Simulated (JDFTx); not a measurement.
# SiC: screening calculation

SiC (P6₃mc, 4 atoms in the cell), computed with Kohn-Sham DFT of a periodic cell, PBE, PseudoDojo-SR-PBE-0.5-standard, no spin polarisation (JDFTx 1.7.0 (patched build)).

The structure derives from an entry of the Crystallography Open Database.

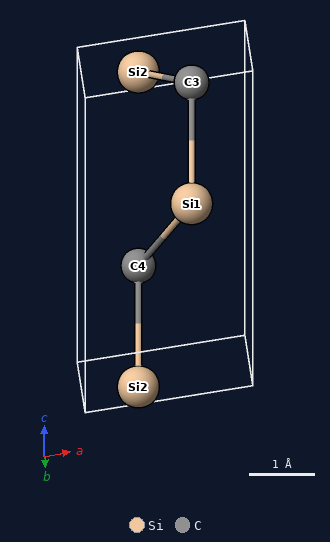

**Figure 1.** The structure (ball-and-stick view of the cell of the calculation, seen at an oblique angle; atoms are numbered from 1 in the order of the input). Near neighbours in the crystal (not all of them lie inside the picture): Si has 4 C at 1.87 to 1.94 Å; C has 4 Si at 1.87 to 1.94 Å.

Input file:
```
lattice Hexagonal 5.8127975593 9.5393374771
coords-type Lattice
ion Si     0.6666666667     0.3333333333     0.5000000000 1
ion Si     0.3333333333     0.6666666667     0.0000000000 1
ion C      0.6666666667     0.3333333333     0.8850000000 1
ion C      0.3333333333     0.6666666667     0.3850000000 1

ion-species pseudo/Si.upf
ion-species pseudo/C.upf
elec-cutoff 41 328
elec-ex-corr gga-PBE
exchange-regularization None
kpoint-folding 4 4 2
elec-smearing Fermi 0.0018374661
elec-n-bands 32
symmetries none
electronic-SCF nIterations 100 energyDiffThreshold 1e-09
electronic-minimize nIterations 30 energyDiffThreshold 1e-7
converge-empty-states yes
forces-output-coords Cartesian
polarizability Total 3 8
polarizability-kdiff 0.2500000000 0.0000000000 0.0000000000

dump-name run.$VAR
dump End Ecomponents EigStats BandEigs Kpoints Forces Stress ElecDensity Dtot KEdensity
```

Machine: 1 thread of Arm Neoverse V2, 24 GiB of memory available, shared host.

Launched with:
```bash
jdftx -c 1 -i SiC.in -o SiC.out
```

What the program printed:
```
*************** JDFTx 1.7.0 (patched build) ***************

Input parsed successfully to the following command list (including defaults):
[... the input with its defaults ...]

---------- Initializing the Grid ----------
R =
[       5.8128      -2.9064            0  ]
[            0      5.03403            0  ]
[            0            0      9.53934  ]
unit cell volume = 279.138
G =
[    1.08092   0.624071         -0  ]
[          0    1.24814          0  ]
[          0         -0   0.658661  ]
Minimum fftbox size, Smin = [  48  48  80  ]
Chosen fftbox size, S = [  48  48  80  ]

---------- Initializing tighter grid for wavefunction operations ----------
R =
[       5.8128      -2.9064            0  ]
[            0      5.03403            0  ]
[            0            0      9.53934  ]
unit cell volume = 279.138
G =
[    1.08092   0.624071         -0  ]
[          0    1.24814          0  ]
[          0         -0   0.658661  ]
Minimum fftbox size, Smin = [  36  36  56  ]
Chosen fftbox size, S = [  36  36  56  ]

---------- Exchange Correlation functional ----------
Initalized PBE GGA exchange.
Initalized PBE GGA correlation.

---------- Setting up pseudopotentials ----------
Width of ionic core gaussian charges (only for fluid interactions / plotting) set to 0

Reading pseudopotential file 'pseudo/Si.upf':
  'Si' pseudopotential, 'PBE' functional
  Generated using ONCVPSP code by D. R. Hamann
  4 valence electrons, 2 orbitals, 6 projectors, 1001 radial grid points, with lMax = 2
    3S    l: 0   occupation:  2.0   eigenvalue: -0.397365
    3P    l: 1   occupation:  2.0   eigenvalue: -0.149981
  Core radius for overlap checks: 1.86 bohrs.

Reading pseudopotential file 'pseudo/C.upf':
  'C' pseudopotential, 'PBE' functional
  Generated using ONCVPSP code by D. R. Hamann
  4 valence electrons, 2 orbitals, 4 projectors, 1001 radial grid points, with lMax = 1
    2S    l: 0   occupation:  2.0   eigenvalue: -0.505335
    2P    l: 1   occupation:  2.0   eigenvalue: -0.194238
  Core radius for overlap checks: 1.21 bohrs.

Initialized 2 species with 4 total atoms.

Folded 1 k-points by 4x4x2 to 32 k-points.

---------- Setting up k-points, bands, fillings ----------
No reducable k-points.
Computing the number of bands and number of electrons
Calculating initial fillings.
nElectrons:  16.000000   nBands: 32   nStates: 32

----- Setting up reduced wavefunction bases (one per k-point) -----
average nbasis = 3502.156 , ideal nbasis = 3500.169

----- Initializing Supercell corresponding to k-point mesh -----
Lattice vector linear combinations in supercell:
[   4   0   0  ]
[   0   4   0  ]
[   0   0   2  ]
Supercell lattice vectors:
[  23.2512  -11.6256  0  ]
[  0  20.1361  0  ]
[  0  0  19.0787  ]

-------- Setting up exchange kernel --------
3D periodic kernel with unmodified G=0.

---------- Setting up ewald sum ----------
Optimum gaussian width for ewald sums = 2.069378 bohr.
Real space sum over 1089 unit cells with max indices [  5  5  4  ]
Reciprocal space sum over 2873 terms with max indices [  6  6  8  ]

---------- Allocating electronic variables ----------
Initializing wave functions:  linear combination of atomic orbitals
Note: number of bands (32) exceeds available atomic orbitals (16)
Si pseudo-atom occupations:   s ( 2 )  p ( 2 )
C pseudo-atom occupations:   s ( 2 )  p ( 2 )
	FillingsUpdate:  mu: +0.485315412  nElectrons: 16.000000
LCAOMinimize: Iter:   0  F: -19.0824662566581686  |grad|_K:  5.452e-03  alpha:  1.000e+00
	FillingsUpdate:  mu: +0.430060335  nElectrons: 16.000000
LCAOMinimize: Iter:   1  F: -19.2867835753428665  |grad|_K:  1.649e-04  alpha:  4.328e-01  linmin:  5.300e-01  cgtest: -9.263e-01
	FillingsUpdate:  mu: +0.429728355  nElectrons: 16.000000
[... 4 lines of inner loops ...]
LCAOMinimize: Iter:   4  F: -19.2870048241641250  |grad|_K:  1.605e-06  alpha:  8.998e-01  linmin:  8.202e-04  cgtest: -1.393e-03
	FillingsUpdate:  mu: +0.431277343  nElectrons: 16.000000
LCAOMinimize: Iter:   5  F: -19.2870048393623073  |grad|_K:  3.336e-07  alpha:  3.601e-01  linmin: -1.480e-04  cgtest:  3.102e-03
LCAOMinimize: Converged (|Delta F|<1.000000e-06 for 2 iters).

-------- Electronic minimization -----------
Will mix electronic density at each iteration.
	FillingsUpdate:  mu: +0.431277343  nElectrons: 16.000000
	FillingsUpdate:  mu: +0.406110511  nElectrons: 16.000000
SCF: Cycle:  0   F: -19.395500140242966   dF: -1.085e-01   |Residual|: 7.319e-02   |deigs|: 9.300e-01
	FillingsUpdate:  mu: +0.405368222  nElectrons: 16.000000
SCF: Cycle:  1   F: -19.397310320263792   dF: -1.810e-03   |Residual|: 3.560e-02   |deigs|: 1.073e-02
	FillingsUpdate:  mu: +0.406633459  nElectrons: 16.000000
SCF: Cycle:  2   F: -19.397420031588794   dF: -1.097e-04   |Residual|: 7.030e-03   |deigs|: 2.576e-03
	FillingsUpdate:  mu: +0.407251330  nElectrons: 16.000000
SCF: Cycle:  3   F: -19.397429171004642   dF: -9.139e-06   |Residual|: 1.113e-03   |deigs|: 6.174e-04
	FillingsUpdate:  mu: +0.407383796  nElectrons: 16.000000
SCF: Cycle:  4   F: -19.397429558755832   dF: -3.878e-07   |Residual|: 2.219e-04   |deigs|: 1.393e-04
	FillingsUpdate:  mu: +0.407389147  nElectrons: 16.000000
SCF: Cycle:  5   F: -19.397429607707206   dF: -4.895e-08   |Residual|: 5.840e-05   |deigs|: 5.306e-05
	FillingsUpdate:  mu: +0.407393786  nElectrons: 16.000000
SCF: Cycle:  6   F: -19.397429618407134   dF: -1.070e-08   |Residual|: 1.479e-05   |deigs|: 4.468e-05
	FillingsUpdate:  mu: +0.407395441  nElectrons: 16.000000
SCF: Cycle:  7   F: -19.397429620966484   dF: -2.559e-09   |Residual|: 3.709e-06   |deigs|: 4.258e-05
	FillingsUpdate:  mu: +0.407395533  nElectrons: 16.000000
SCF: Cycle:  8   F: -19.397429621681749   dF: -7.153e-10   |Residual|: 1.377e-06   |deigs|: 3.962e-05
	FillingsUpdate:  mu: +0.407395517  nElectrons: 16.000000
SCF: Cycle:  9   F: -19.397429621880974   dF: -1.992e-10   |Residual|: 1.073e-06   |deigs|: 3.935e-05
SCF: Converged (|Delta E|<1.000000e-09 for 2 iters).

Setting wave functions to eigenvectors of Hamiltonian
Converging empty states (this may take a while): |deigs|: 9.330e-04

# Stress tensor in Cartesian coordinates [Eh/a0^3]:
[ -0.000191876 -3.55573e-12  5.41077e-11  ]
[ -3.55572e-12 -0.000191876  1.95293e-11  ]
[  5.41077e-11  1.95293e-11 -1.15299e-05  ]

# Ionic positions in lattice coordinates:
ion Si   0.666666666700000   0.333333333300000   0.500000000000000 1
ion Si   0.333333333300000   0.666666666700000   0.000000000000000 1
ion C   0.666666666700000   0.333333333300000   0.885000000000000 1
ion C   0.333333333300000   0.666666666700000   0.385000000000000 1

# Forces in Cartesian coordinates:
force Si   0.000000001965950  -0.000000031164024   0.013444096760079 1
force Si   0.000000051413327   0.000000026860783   0.013444170878566 1
force C  -0.000000093855675  -0.000000066316081  -0.013443105618509 1
force C  -0.000000031374287   0.000000024578591  -0.013443142276373 1

# Energy components:
   Eewald =      -20.8945946025723330
       EH =        2.3864891686517846
     Eloc =       -6.7879524988443229
      Enl =        0.5050373662010598
      Exc =       -7.5670704817698020
 Exc_core =        1.1364993495172926
       KE =       11.8241620769354121
-------------------------------------
     Etot =      -19.3974296218809066
       TS =        0.0000000000000686
-------------------------------------
        F =      -19.3974296218809741

IonicMinimize: Iter:   0  F: -19.397429621880974  |grad|_K:  7.762e-03
IonicMinimize: None of the convergence criteria satisfied after 0 iterations.

#--- Lowdin population analysis ---
# oxidation-state Si +1.115 +1.115
# oxidation-state C -1.041 -1.041

Dumping 'run.eigStats' ...
	eMin: -0.217402 at state 0 ( [ +0.000000 +0.000000 +0.000000 ] spin 0 )
	HOMO: +0.361035 at state 0 ( [ +0.000000 +0.000000 +0.000000 ] spin 0 )
	mu  : +0.407396
	LUMO: +0.455753 at state 20 ( [ +0.500000 +0.500000 +0.000000 ] spin 0 )
	eMax: +1.515616 at state 1 ( [ +0.000000 +0.000000 +0.500000 ] spin 0 )
	HOMO-LUMO gap: +0.094717
	Optical gap  : +0.149417 at state 20 ( [ +0.500000 +0.500000 +0.000000 ] spin 0 )
Dumping polarizability matrix:
	Setting up reduced basis at Ecut=3: nbasis = 74 for k = [   0.250   0.000   0.000  ]
	Computing NonInteracting polarizability in plane-wave basis
	Clearing orthogonal wavefunctions (C) to free memory.
	Applying Coulomb kernel
	Forming Coulomb matrix
	Applying Exchange-Correlation kernel
	Forming Exchange-Correlation matrix
	Computing External and Total polarizability matrices in PW basis
	Dumping 'run.epsInvEigs' ... Done.
	head(epsInv): 0.197753   1/head(epsInv): 5.0568
	Computing transformation matrix from PW to Total polarizability eigen-basis
	Transforming output quantities to Total polarizability eigen-basis
	Dumping 'run.pol_*' ... Done.
Done!
```

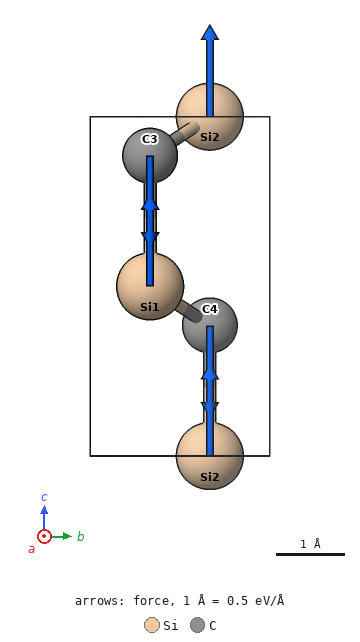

**Figure 2.** Forces on the atoms as blue arrows (ball-and-stick view of the cell of the calculation, along the a axis; atoms are numbered from 1 in the order of the input). The largest act on Si1, Si2 (0.69 eV/Å); C3, C4 (0.69 eV/Å). The geometry is not a stationary point of this energy.

Key numbers:

| quantity | value |
| --- | --- |
| outcome | converged |
| space group (tolerance 0.01 Å) | P6₃mc (186) |
| electrons treated | 16 |
| free energy | −527.8309 eV |
| gap on the k-point mesh | 2.58 eV |
| pressure | 3.88 GPa |
| largest force (length of the vector) | 0.691 eV/Å |
| wall time | 2.1 min |
| peak memory | 0.2 GiB |

Notes:

Points of doubt noted for this run: coarse mesh.
